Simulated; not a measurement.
# Al2O3: what the fields show

Input

```
crystal:
  lattice:
    - [4.613777, 0.0, 0.0]
    - [0.0, 9.563279, 0.0]
    - [0.0, 0.0, 3.119862]
  atoms:
    - { symbol: Al, position: [0.982975, 0.824573, 0.0] }
    - { symbol: Al, position: [0.017025, 0.175427, 0.0] }
    - { symbol: Al, position: [0.482975, 0.675427, 0.5] }
    - { symbol: Al, position: [0.517025, 0.324573, 0.5] }
    - { symbol: O, position: [0.5, 0.5, 0.5] }
    - { symbol: O, position: [0.123635, 0.75305, 0.5] }
    - { symbol: O, position: [0.376365, 0.25305, 0.0] }
    - { symbol: O, position: [0.623635, 0.74695, 0.0] }
    - { symbol: O, position: [0.0, 0.0, 0.0] }
    - { symbol: O, position: [0.876365, 0.24695, 0.5] }
hamiltonian:
  xc: pbe
  pseudopotentials: { kind: paw }
kpoints:
  mp_grid: { grid: [6, 3, 9] }
scf:
  occupations: { method: fermi_dirac, width: 0.05 }
basis:
  ecutwfc: "800 eV"
output:
  forces: true
  stress: true
  eigenvalues: true
  write_density: true
  write_potential: true
  elf: true
  volumetric_format: npy
```

Launched as:

```sh
dft run input.yaml --threads 4 --pin off --max-ram 11264MiB --backend cpu --events-out ev --progress --plain --runs-dir out
```

Below, planes, directions and counts refer to the conventional cell (a = 4.61 Å, b = 9.56 Å, c = 3.12 Å, α = 90.00°, β = 90.00°, γ = 90.00°).

Space group Pnnm; a cell that goes back to a database of computed crystals (as listed there, or changed since), not necessarily the ambient phase.

All numbers below come from an electronic-structure code, Kohn-Sham DFT of a periodic cell, PBE, built-in PAW.

In a PAW calculation such maps are meaningful between the atoms, not at the nuclei.

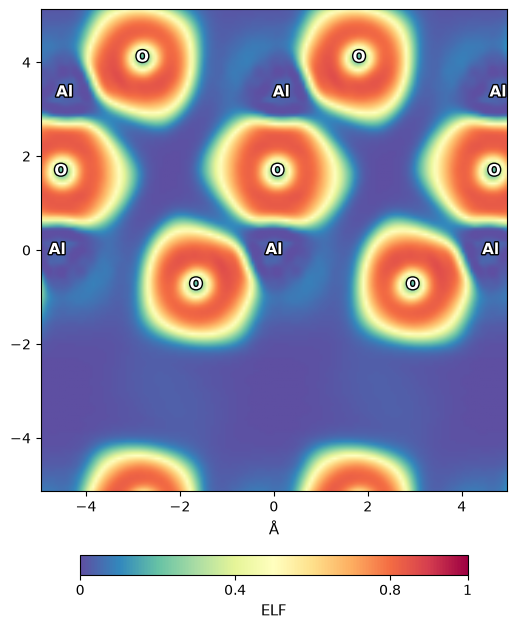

Figure 1. ELF on the (001) plane of the conventional cell.

Read the bonding off the picture.

Atoms in the plane: Al and O.
Al–O (1.68 Å): the ELF peaks at about 0.85 in the valence shell of O, 0.7 Å from its nucleus, and is about 0.80 at the midpoint.
Al–O (1.82 Å): the ELF peaks at about 0.85 in the valence shell of O, 0.7 Å from its nucleus, and is about 0.85 at the midpoint.
The ELF also peaks beside O, away from the bonds: lone-pair regions.

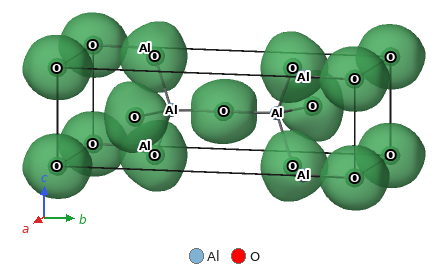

Figure 2. Isosurface of the ELF at 0.6 (green), seen slightly off an axis. Core shells and regions of very low density are left out. Sticks mark near contacts.

Where are the electrons localised?

The ELF exceeds this value in six regions on O in which the atom's valence shell and bonds are merged, counted in one cell of 10 atoms. Any copies at cell faces, edges or corners count once.

Does the calculation make it a metal, or give it a gap?

It is gapped, with a Kohn–Sham gap of 3.5 eV on the k-point mesh, an upper bound to the gap of this method.

Timing: the PBE single point behind this (10 atoms in its input) took 7.6 s on 4 threads of Arm Neoverse V2, with a peak memory of 0.86 GiB. The host was shared, so the time is rough. The program was a development build.
